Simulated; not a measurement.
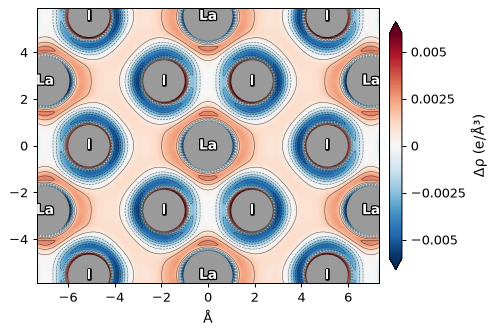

LaI$_{2}$: difference of two self-consistent densities at the same geometry, ρ(LDA) − ρ(PBE), on the (11̄0) plane of the conventional cell. Grey discs cover the cores, where the PAW densities can't be compared. Cores are masked to 1.0 Å (La) and 0.9 Å (I).

Space group I4/mmm. It comes out metallic: the primitive cell's electron count is odd and spin wasn't tried, so the real compound may order its spins or charges. Spin-orbit coupling, left out here, splits and shifts the levels of such heavy elements, by tenths of an eV up to several eV.

Both runs: unnamed code, scalar-relativistic, plane waves and PAW, same cutoff, k-points and PAW files (made with PBE).

What differs between the two levels of theory?

Answer. Against PBE, and outside the masked cores, the largest gain lies at the edge of the masked core of I, and the largest loss lies at the edge of the masked core of La.
Bader charges are La +1.33 and I −0.67 e with PBE and La +1.30 and I −0.65 e with LDA.
At this volume the pressure is 1 GPa with PBE and −2 GPa with LDA.

Of two timed runs behind this (inputs of 3 atoms), the shorter needed 33 s of wall time and the longer 37 s, on one thread of Intel Xeon 6975P-C (Granite Rapids). The hosts were shared with other jobs. The program was a development build.
